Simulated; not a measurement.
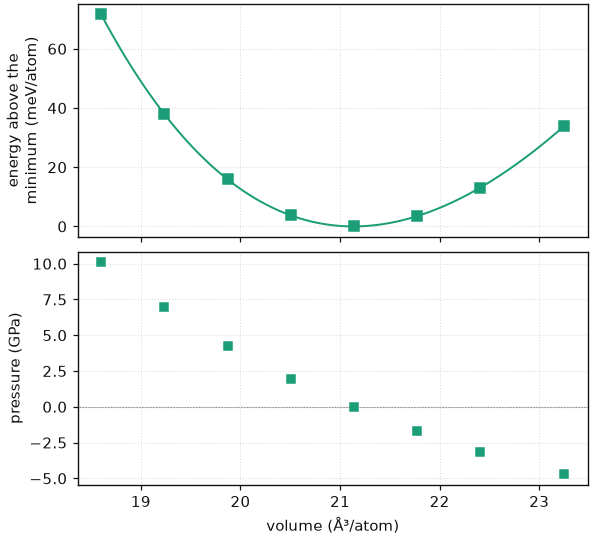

**Figure.** Energy above the minimum and pressure against volume for CaAl₂Ge₂, space group P-3m1 (No. 164).

A third-order Birch–Murnaghan fit gives V0 = 21.13 Å³/atom, B0 = 60.5 GPa and B′ = 4.2. The energy above the minimum is 71.6 meV/atom at volume 18.602 Å³/atom and 34.0 meV/atom at 23.252 Å³/atom; the lowest computed point is at volume 21.139 Å³/atom (0.0 meV/atom), in a single well. The pressure falls from 10.11 GPa at volume 18.602 Å³/atom to −4.70 GPa at 23.252 Å³/atom, and changes sign near 21.14 Å³/atom. The solid is metallic at every point.

Method: third-order Birch-Murnaghan fit to density functional energies at scaled volumes of the given relaxed cell, shape and atoms relaxed at each volume (as far as symmetry leaves them free); energies count from the fitted minimum; plane waves with PAW datasets, Γ-centred k mesh. Level: PBEsol, no spin polarisation.

- wave cutoff: 420 eV
- k mesh: 12×12×6
- occupations: Gaussian
- smearing width: 0.1 eV

The given structure:
```
Ca Al Ge
1.0
     4.16455    0.00000    0.00000
    -2.08227    3.60660    0.00000
     0.00000    0.00000    7.03687
Ca Al Ge
1 2 2
Cartesian
  0.0000 0.0000 0.0000
  0.0000 2.4044 4.4303
  2.0823 1.2022 2.6066
  0.0000 2.4044 1.8074
  2.0823 1.2022 5.2294
```

Wall-clock times with 5 atoms in the input, where recorded: PBEsol fixed-volume relaxation (7 runs), 54 to 71 s each; PBEsol cell relaxation, 70 s. They ran on one thread of Arm Neoverse V2. Launch command: `dft run input.yaml --threads 1 --pin off --max-ram 2560MiB --backend cpu --events-out ev --progress --plain --runs-dir out`. This isn't a like-for-like benchmark. The hosts were shared, and the program was a development build.
